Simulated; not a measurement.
**A Fermi-surface study of TaTi (Cmmm)**

Input file:

```yaml
crystal:
  lattice:
    - [1.63287568, -2.29749265, 0.0]
    - [1.63287568, 2.29749265, 0.0]
    - [0.0, 0.0, 4.68412869]
  atoms:
    - { symbol: Ti, position: [0.5, 0.5, 0.5] }
    - { symbol: Ta, position: [0.0, 0.0, 0.0] }
basis:
  ecutwfc: 420
kpoints:
  mp_grid: { grid: [14, 14, 8] }
hamiltonian:
  xc: lda
scf:
  occupations: { method: gaussian, width: 0.05 }
output:
  forces: true
  eigenvalues: true
  eigenstates:
    nscf_kmesh: { grid: [22, 22, 14] }
    top_band: c6
    de_dk: true
    localisation: true
  stress: true
checkpoint:
  write: ck
  compress: false
  write_wavefunctions: false
  write_every: 100000
```

Run with:

```sh
dft run input.yaml --threads 1 --pin off --max-ram 3072MiB --backend cpu --events-out ev --progress --plain --runs-dir out
```

Theory: DFT LDA, scalar-relativistic, plane waves, PAW; levels and slopes on a dense k mesh at the converged density. No spin polarisation. The levels come from a k mesh of 22×22×14 points. Cell and positions as given, without relaxation (residual pressure −9 GPa). The cell comes from a database of computed structures, not from a measurement.

### 1. The sheets

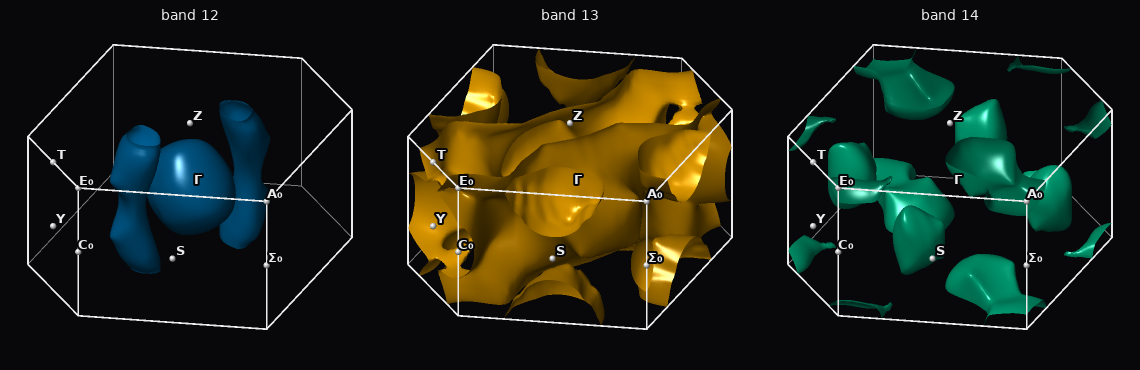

Fermi surface of this crystal. Each panel holds one band. The brighter face of a sheet looks towards empty states.

> Describe the Fermi surface sheet by sheet.

Three bands cross the Fermi level; this is a three-dimensional metal.

Band 12: one hole pocket centred at Γ (4.5 % of the zone) and two open hole tubes parallel to Γ–Z.
Band 13: two hole pockets centred at R (each 5.2 % of the zone) and an open sheet between a filled part that runs through the repeated zones in all directions and an empty one that does so in two.
Band 14: two electron pockets on the Z–A₀ line (each 3.0 % of the zone) and four electron pockets away from the named points and lines (each 1.0 % of the zone).
A pocket cut by a face of the zone is counted once with the part on the opposite face.
The shape of the surface of band 13 changes its kind within 0.03 eV of this level, so small parts may appear, vanish, join or separate.

> How large are the density of states and the plasma frequency?

The density of states at the Fermi level is 3.5 states/eV per primitive cell. The intraband plasma frequencies along the cartesian axes x, y and z of the cell as given are 6.5, 6.1 and 5.8 eV.

### 2. Quantum oscillations

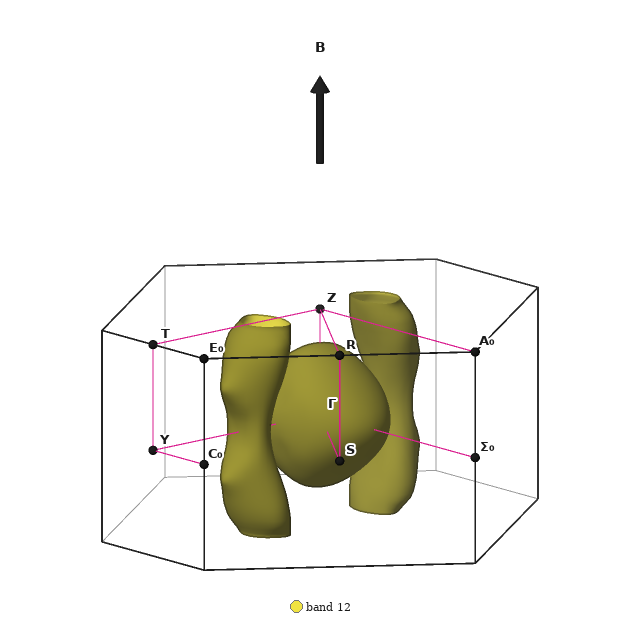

A band of this crystal with a closed pocket at the Fermi level (other bands may have more); the arrow B points along [001]. One band is drawn. The brighter face of a sheet looks towards empty states. Conventional cell: a = 3.27 Å, b = 4.59 Å, c = 4.68 Å, α = 90.00°, β = 90.00°, γ = 90.00°.

> Estimate the largest cross-section normal to [001], and the quantum-oscillation frequency for a field along [001], of the pocket of band 12 at Γ.

The hole pocket of band 12 at Γ: about 0.58 Å⁻², so F = ħA/2πe ≈ 6.1 kT; it holds 0.090 holes per cell.

### 3. Cuts and bands

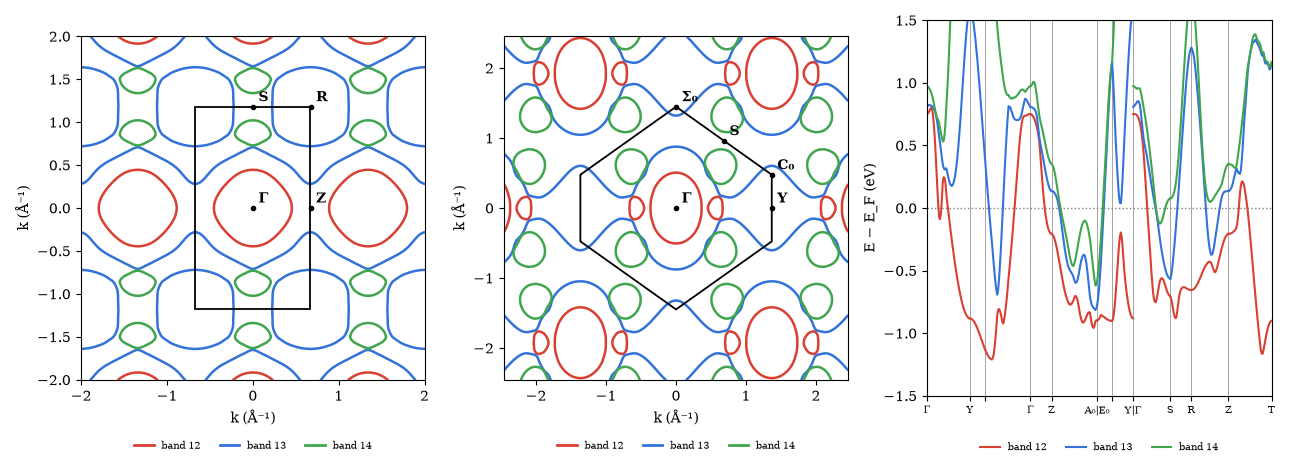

This crystal: cuts through the Fermi surface in the plane through Γ, Z and S and the plane through Γ, Y and S, and the bands that cross the Fermi level.

> For each band, read its level at the labelled points (eV from the Fermi level).

```json
{"band": "band 12", "Γ": "+0.75", "Y": "−0.88", "T": "−0.90", "Z": "−0.21", "S": "−0.70", "R": "−0.66"}
{"band": "band 13", "Γ": "+0.81", "Y": "above", "T": "+1.16", "Z": "+0.14", "S": "−0.56", "R": "+1.28"}
{"band": "band 14", "Γ": "+0.97", "Y": "above", "T": "+1.17", "Z": "+0.35", "S": "+0.08", "R": "above"}
```

Negative values are filled states; "above" and "below" lie outside the plotted window.

### 4. Weight on the atoms

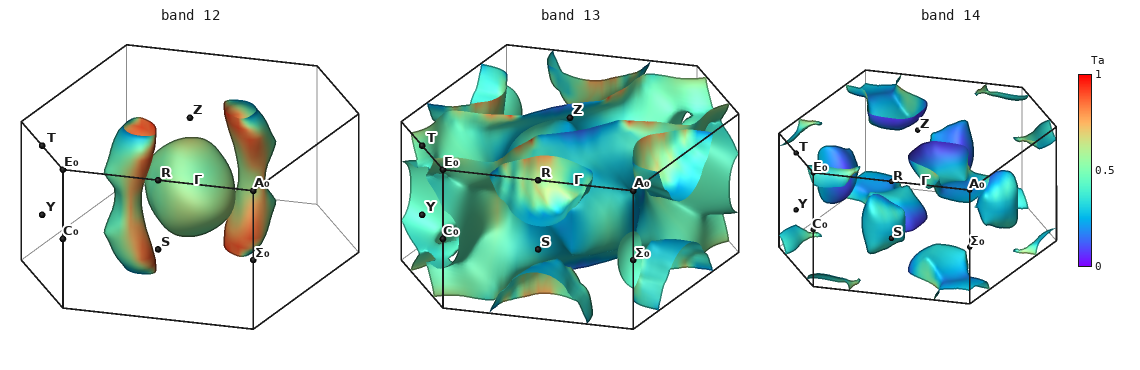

Fermi surface of this crystal, coloured by the weight of the states on Ta (Voronoi cells).

> On which elements do the states at the Fermi level lie?

Band 12: Ta (59 %) and Ti (41 %). Band 13: Ti (59 %) and Ta (41 %). Band 14: Ti (73 %) and Ta (27 %).

Spin-orbit coupling is left out; with Ta it can split, shift or remove sheets. A magnetic state wasn't tried and may lie lower. The mesh is coarse (steps of 0.11 Å⁻¹). Necks and pockets thinner than about two mesh steps aren't resolved, so separate pockets may in truth be joined.

Time for the whole run: 31 s on 1 thread of Intel(R) Xeon(R) Platinum 8259CL CPU @ 2.50GHz (Skylake/Cascade Lake), on a shared host, peak memory 0.65 GiB.
